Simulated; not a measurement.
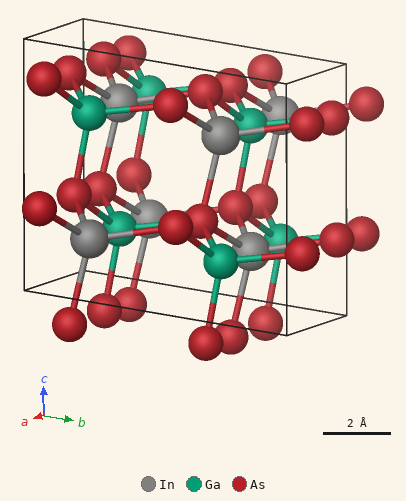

Starting frame of a dynamics run of a 16-atom cell of InGaAs2 (set up in P-4m2). The picture is a ball-and-stick view of the simulation cell, seen from a free direction. Bonds to atoms that aren't drawn are left out.

Level of theory: DFT PBE, scalar-relativistic, plane waves, PAW.

Input
```yaml
crystal:
  lattice:
    - [4.2390378534, -4.2390378534, -5.9819559462]
    - [4.2390378534, 4.2390378534, 5.9819559462]
    - [-4.2390378534, -4.2390378534, 5.9819559462]
  atoms:
    - { symbol: In, position: [0.5, 0.25, 0.75] }
    - { symbol: In, position: [0.0, 0.25, 0.25] }
    - { symbol: In, position: [0.0, 0.75, 0.75] }
    - { symbol: In, position: [0.5, 0.75, 0.25] }
    - { symbol: Ga, position: [0.5, 0.25, 0.25] }
    - { symbol: Ga, position: [0.0, 0.25, 0.75] }
    - { symbol: Ga, position: [0.0, 0.75, 0.25] }
    - { symbol: Ga, position: [0.5, 0.75, 0.75] }
    - { symbol: As, position: [0.75, 0.6342375, 0.8842375] }
    - { symbol: As, position: [0.25, 0.6342375, 0.3842375] }
    - { symbol: As, position: [0.25, 0.1342375, 0.8842375] }
    - { symbol: As, position: [0.75, 0.1342375, 0.3842375] }
    - { symbol: As, position: [0.25, 0.1157625, 0.3657625] }
    - { symbol: As, position: [0.75, 0.1157625, 0.8657625] }
    - { symbol: As, position: [0.75, 0.6157625, 0.3657625] }
    - { symbol: As, position: [0.25, 0.6157625, 0.8657625] }
basis:
  ecutwfc: 420
kpoints:
  mp_grid: { grid: [2, 2, 2], shift: [0.5, 0.5, 0.5] }
hamiltonian:
  xc: pbe
scf:
  occupations: { method: fermi_dirac, width: 0.05 }
  lower_state_search: "off"
  convergence: { dr2_threshold: 1.0e-07 }
output:
  forces: true
  stress: true
md:
  timestep: 1.5
  n_steps: 40
  ensemble: nve
  temperature: 450.0
  initial_velocities: maxwell_boltzmann
  seed: 18944
```

Launched with:
```bash
dft run input.yaml --threads 4 --pin off --max-ram 5120MiB --backend cpu --events-out ev --progress --plain --runs-dir out
```

Q: Predict how the run goes.

A: Over the second half the temperature averages 155 K (spread ±42 K). The first frame carries almost no forces, so kinetic energy first flows into potential energy: the temperature drops from 450 to 111 K within 40 fs, and without a thermostat its mean stays below the start. The potential energy still changes at the end, so equilibrium isn't shown. The potential energy in the second half lies on average 35.8 meV per atom above the first frame. The mean pressure there is −0.3 GPa. Root-mean-square distances from the starting positions over the second half, with the common drift of all atoms taken out: In 0.11 Å, As 0.11 Å, Ga 0.10 Å. The run lasts only 60 fs, too short to tell vibration from diffusion. The total energy stays between 0 and 0.034 meV per atom of its start. A straight-line fit has a slope that amounts to +0.027 meV per atom over 60 fs (under 0.1 % of the mean kinetic energy), and the ripple about it is under 0.1 % of the kinetic energy's fluctuation. With a drift under 2 % and a ripple under 7 %, the integration is accurate.

Along the run (each row but the first and the last is the mean over the interval that it begins):

| time (fs) | potential energy (meV/atom) | T (K) | p (GPa) |
| --- | --- | --- | --- |
| 0.0 | 0.0 | 450 | -0.5 |
| 6.0 | 4.4 | 414 | -0.4 |
| 12.0 | 11.8 | 353 | -0.4 |
| 18.0 | 21.2 | 275 | -0.3 |
| 24.0 | 30.5 | 199 | -0.2 |
| 30.0 | 37.5 | 141 | -0.2 |
| 36.0 | 40.8 | 114 | -0.2 |
| 42.0 | 39.8 | 122 | -0.2 |
| 48.0 | 35.3 | 159 | -0.3 |
| 54.0 | 28.6 | 214 | -0.4 |
| 60.0 | 24.1 | 251 | -0.5 |

The paths of the atoms, magnified 5 times:

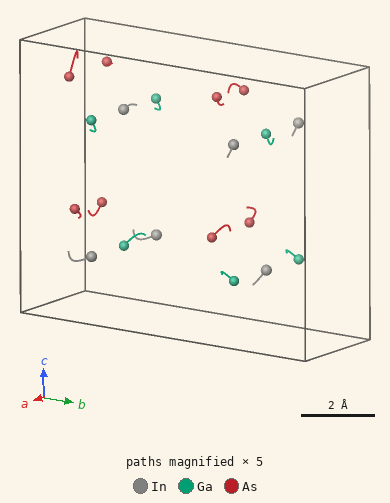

Cost: 65 s on 4 threads of AMD EPYC 9R45 96-Core Processor (Zen 5), with other jobs on the host, peak memory 1.5 GiB.
